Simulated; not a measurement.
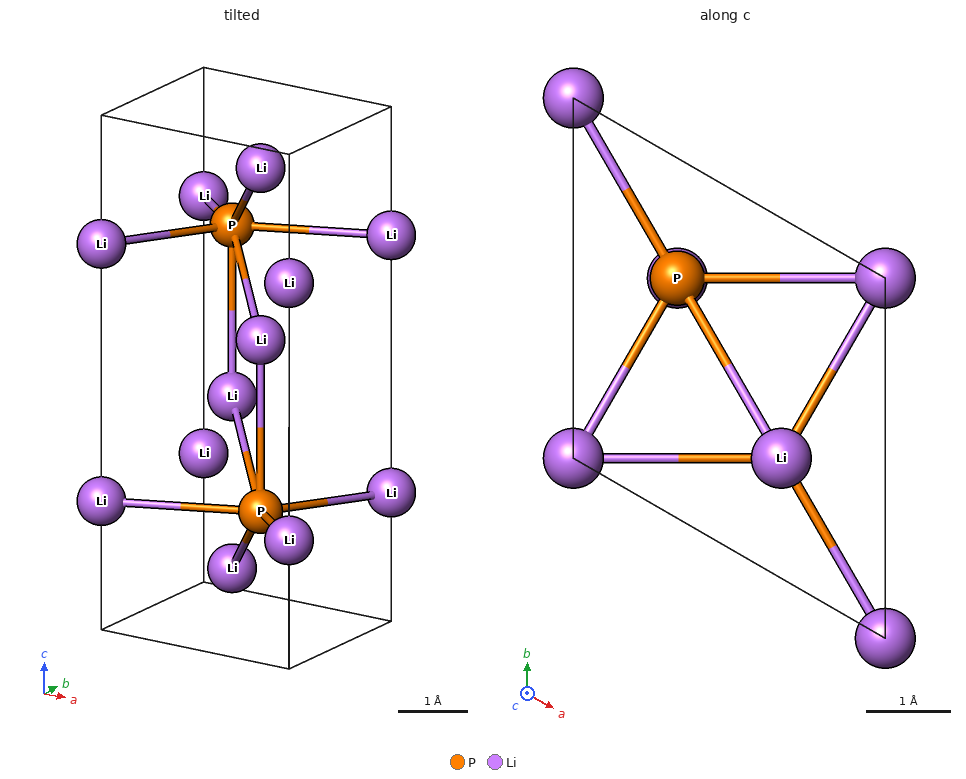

Ball-and-stick representation of a periodic structure, projected slightly off an axis and along the c axis. The parallelepiped is the conventional unit cell. Cell: a = 4.29 Å, b = 4.29 Å, c = 7.62 Å, α = 90.00°, β = 90.00°, γ = 120.00°.

About the cell: it is a structure as deposited in the Crystallography Open Database, scaled to 101.8 % of the listed volume, and it is unrelaxed. The program was used for an electronic-structure calculation on it.

Describe the crystal.

Formula: Li3P. Space group: P6_3/mmc (No. 194). Lattice: primitive hexagonal. Cell content 6 Li, 2 P; Z = 2. P bonds to eleven Li at about 2.5 to 2.8 Å. The bonds build a three-dimensional framework.

Theory: DFT, PAW plane waves, r2SCAN. Numerical settings: a kinetic-energy cutoff of 500 eV, k-points about 0.24 Å⁻¹ apart, Fermi-Dirac smearing of 0.035 eV, no spin polarisation.

What is the electronic character?

A semiconductor at this level, with a gap of 1.35 eV on the k-mesh.

What net charge does each kind of atom have (Bader)?

Li +0.86 e; P -2.58 e.

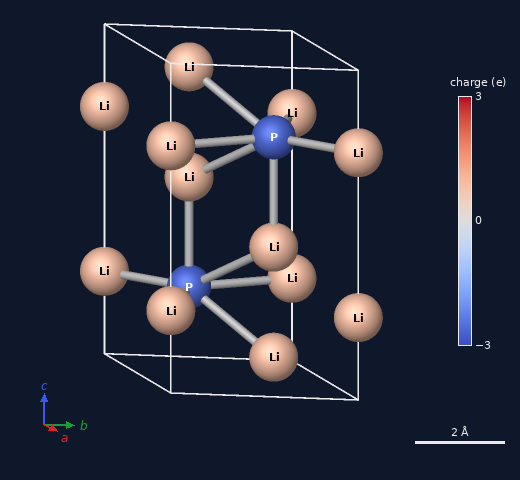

The atoms coloured by those charges. The run's cell of 8 atoms is drawn, so axes and origin can differ from the first picture.

Are forces and stress small enough to call this relaxed?

No. The largest force is 0.03 eV/Å. The pressure is -1.4 GPa, so the cell would contract.

Cost: the run behind this (8 atoms in its input) took 64 s of wall time on one thread (processor not recorded). The program was a development build.
